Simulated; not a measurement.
System: Sr8CuCl16 (cell charge +1, with a compensating background) (cell with a defect).

```
Sr Cl Cu
1.0
     0.00000    7.03845    7.03845
     7.03845    0.00000    7.03845
     7.03845    7.03845    0.00000
Sr Cl Cu
8 16 1
Direct
  0.98961 0.50717 0.51273
  0.99030 0.50528 0.99041
  0.00270 0.99257 0.50255
  0.99739 0.00596 0.99766
  0.49519 0.51118 0.49529
  0.51255 0.50717 0.98977
  0.50152 0.99219 0.50169
  0.50238 0.99257 0.00283
  0.12243 0.11133 0.12252
  0.12314 0.11130 0.64238
  0.11622 0.65483 0.11634
  0.14550 0.60582 0.62451
  0.64210 0.11139 0.12327
  0.61390 0.16018 0.61407
  0.62441 0.60578 0.14564
  0.62323 0.60505 0.62335
  0.35040 0.35671 0.35062
  0.34944 0.35645 0.94436
  0.37228 0.88103 0.37243
  0.40354 0.86735 0.86406
  0.94427 0.35637 0.34963
  0.87168 0.38329 0.87185
  0.86389 0.86740 0.40366
  0.86591 0.86631 0.86609
  0.21794 0.34705 0.21808
```

Computed without spin polarisation.

Method: DFT PBE, scalar-relativistic, plane waves, PAW.

**What can the converged valence pseudo-density and electron localisation function tell about the bonding?**

Cu–Cl (2.34 Å): ρ at the midpoint is about 0.46 e/Å³; the ELF peaks at about 0.85 in the valence shell of Cl, 0.8 Å from its nucleus, and is about 0.35 at the midpoint.
Sr–Cl (2.85 Å): ρ is about 0.19 e/Å³ halfway; the ELF peaks at about 0.85 in the valence shell of Cl, 0.8 Å from its nucleus, and drops to about 0.10 between the two atoms: an ionic contact with no shared pair.
Cu–Cl (2.50 Å): ρ at the midpoint is about 0.33 e/Å³; the ELF peaks at about 0.85 in the valence shell of Cl, 0.7 Å from its nucleus, and is about 0.25 at the midpoint; no localised pair shows between them.
Sr–Cl (2.89 Å): the density is about 0.19 e/Å³ at the midpoint; the ELF peaks at about 0.90 in the valence shell of Cl, 0.8 Å from its nucleus, and drops to about 0.10 between the two atoms (a largely ionic contact).

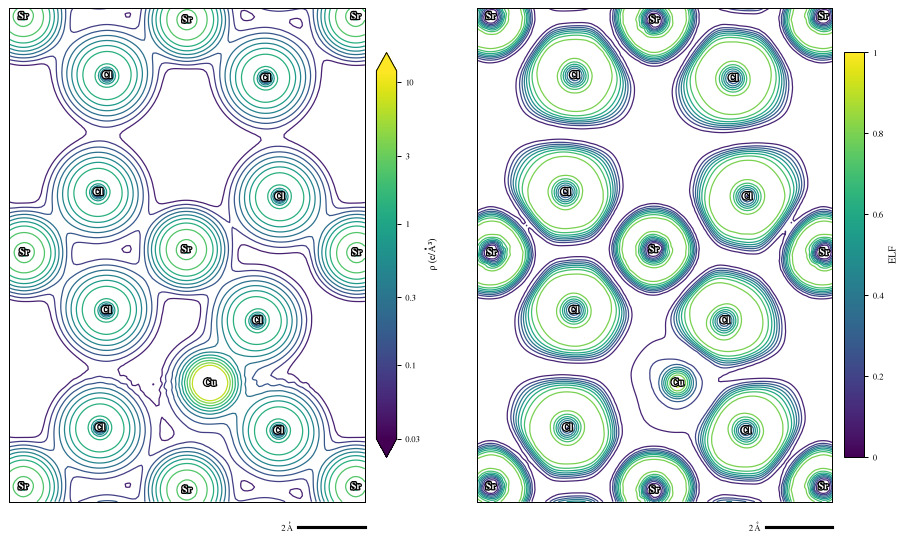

Computed valence pseudo-density and electron localisation function on the (101̄) plane of the calculation cell, in this order. 

Core electrons are frozen (PAW), and the valence fields are smoothed inside the atomic spheres.

Timing: the PBE relaxation behind this (25 atoms in its input) took 3.4 min (wall time) on 4 threads of Arm Neoverse V2, with a peak memory of 2.3 GiB. Launch command: `dft run input.yaml --threads 4 --pin off --max-ram 8192MiB --backend cpu --events-out ev --progress --plain --runs-dir out`. The host was shared with other jobs. The program was a development build.
